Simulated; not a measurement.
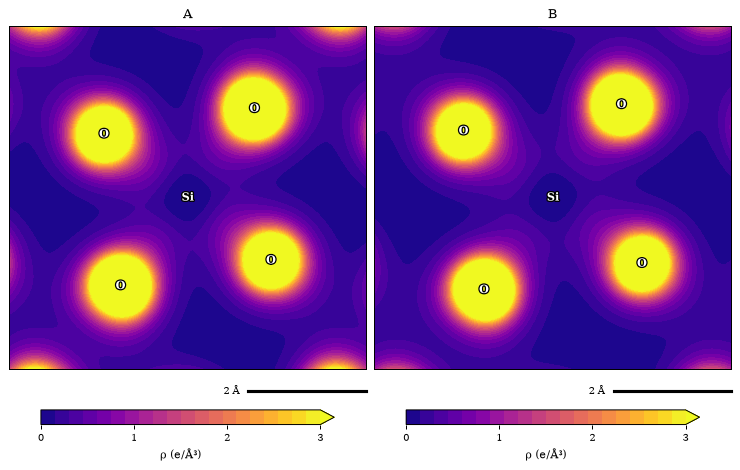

SiO2. The valence charge density (pseudo) of two cells that differ in size and shape, on the (111) plane of each (indices in the axes of the calculation cell), at one length scale and on one colour scale; one has 8.4 and the other 9.8 Å³ an atom.

Space group P4₂/mnm; a cell that goes back to a database of computed crystals (as listed there, or changed since), not necessarily the ambient phase.

All numbers below come from an electronic-structure code, DFT r2SCAN, scalar-relativistic, plane waves, PAW.

In a PAW calculation such maps are meaningful between the atoms, not at the nuclei.

The larger cell:

```
Si O
1.0
     4.52024    0.00000    0.00000
     0.00000    4.52024    0.00000
     0.00000    0.00000    2.88224
Si O
2 4
Direct
  0.50000 0.50000 0.50000
  0.00000 0.00000 0.00000
  0.69389 0.69389 0.00000
  0.19389 0.80611 0.50000
  0.30611 0.30611 0.00000
  0.80611 0.19389 0.50000
```

The smaller cell: a = 4.353 Å, b = 4.353 Å, c = 2.669 Å, α = 90.00°, β = 90.00°, γ = 90.00°.

Which is the denser cell? Describe the effect of the change.

Panel A is the smaller cell, by 14 % in volume. From the larger cell to the smaller, the shortest Si–O contact goes from 1.90 to 1.79 Å, and the density at its midpoint from 0.74 to 0.92 e/Å³; the pressure goes from −48 to −21 GPa; the Kohn–Sham gap goes from 2.7 eV to 5.2 eV.

Of two timed runs behind this (r2SCAN single point; inputs of 6 atoms), the shorter took 5 s of wall time and the longer 6.2 s, on 2 threads of Intel Xeon Platinum 8259CL (Skylake/Cascade Lake). Launch command: `dft run input.yaml --threads 2 --pin off --max-ram 5120MiB --backend cpu --events-out ev --progress --plain --runs-dir out`. The hosts were shared, and the program was a development build.
